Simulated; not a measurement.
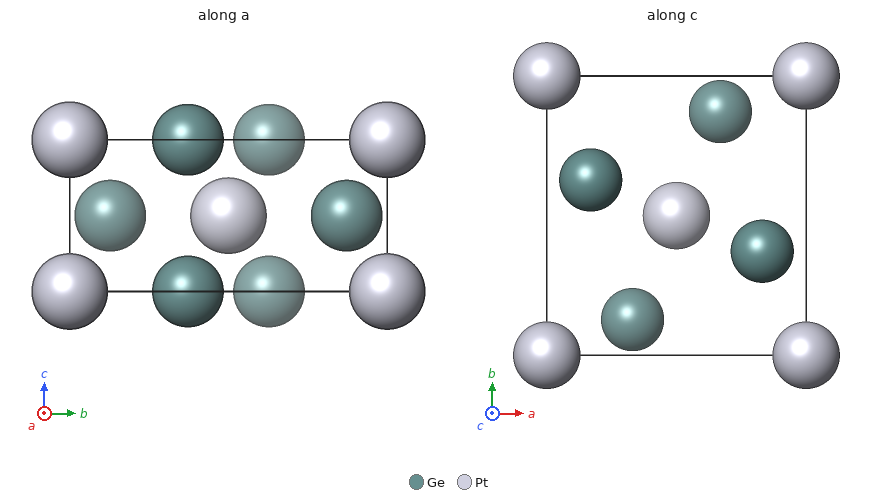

Shown here is a spheres-only view of the crystal, taken along the a axis and along the c axis. The box is the conventional unit cell; atoms on or close to its faces, edges and corners are drawn wherever they repeat.

Ge$_{2}$Pt, space group Pnnm (No. 58), a = 5.82 Å, b = 6.27 Å, c = 3.00 Å, α = 90.00°, β = 90.00°, γ = 90.00°.

Computational set-up: DFT PBE, scalar-relativistic, plane waves, PAW, a 420 eV plane-wave basis, Brillouin-zone sampling on an 8×8×16 mesh, Gaussian smearing of 0.15 eV, no spin polarisation.

What is the electronic character?

Answer. No gap: in this calculation bands cross the Fermi level.

What is the pressure at this volume?

Answer. The computed pressure is 0.0 GPa, close to zero.

It goes back to a structure as deposited in the Crystallography Open Database. Earlier steps of the study may have refined or changed the cell and positions. It was the input of a calculation with the program.

Timing: the PBE single point behind this (6 atoms in its input) took 23 s of wall time on one thread of AMD EPYC 9R45 (Zen 5), with a peak memory of 1.1 GiB. The host was shared, and the program was a development build.
